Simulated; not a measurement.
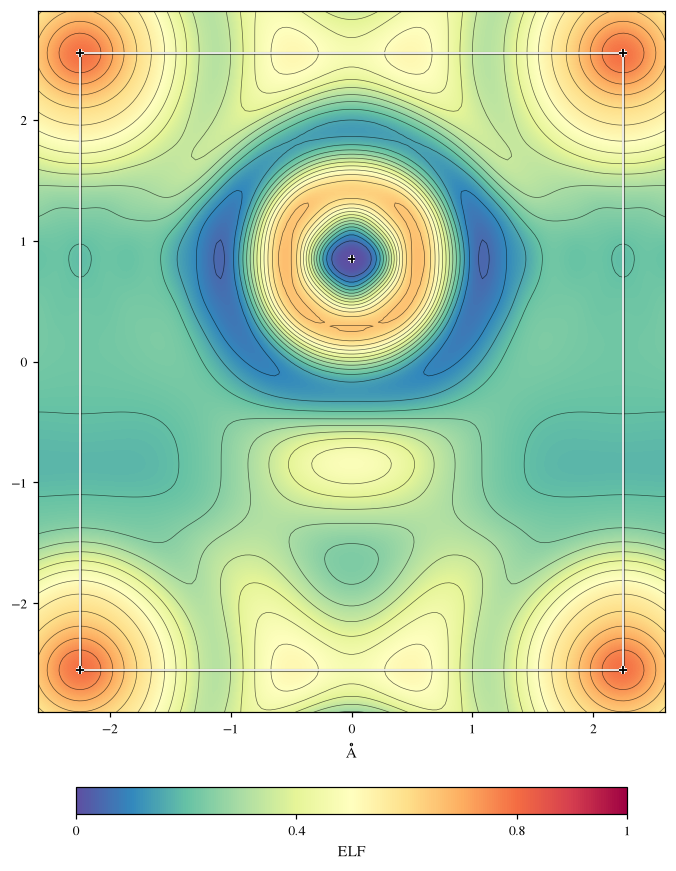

The ELF on a plane through atoms (crosses mark nuclei in the plane).

Theory: Kohn-Sham DFT of a periodic cell, PBEsol, built-in PAW.

Candidates:
A. TiAu, a = 2.95 Å, b = 2.95 Å, c = 4.49 Å, α = 90.00°, β = 90.00°, γ = 120.00°. Space group P-6m2; a structure from a database of computed crystals, not necessarily the ambient phase; computed pressure about −2 GPa in this cell.
B. HfC, a = 3.38 Å, b = 3.38 Å, c = 5.20 Å, α = 90.00°, β = 90.00°, γ = 120.00°. Space group P6₃/mmc; a structure from a database of computed crystals, not necessarily the ambient phase; computed pressure about −12 GPa in this cell.
C. AlAu₂, a = 3.34 Å, b = 3.34 Å, c = 8.97 Å, α = 90.00°, β = 90.00°, γ = 90.00°. Space group I4/mmm; a structure from a database of computed crystals, not necessarily the ambient phase; computed pressure about −5 GPa in this cell.

Question: Which system is this?

Answer: Candidate A: TiAu on the (110) plane of the conventional cell, which holds Au and Ti. Ti–Au (2.82 Å): the ELF is about 0.35 at the midpoint.

Run times: 3 timed runs behind this (PBEsol single point; inputs of 2 to 4 atoms) needed 4.3 to 24 s of wall time each, on 2 threads of Intel Xeon at 2.5 GHz (Skylake/Cascade Lake). The hosts were shared with other jobs. The program was a development build.
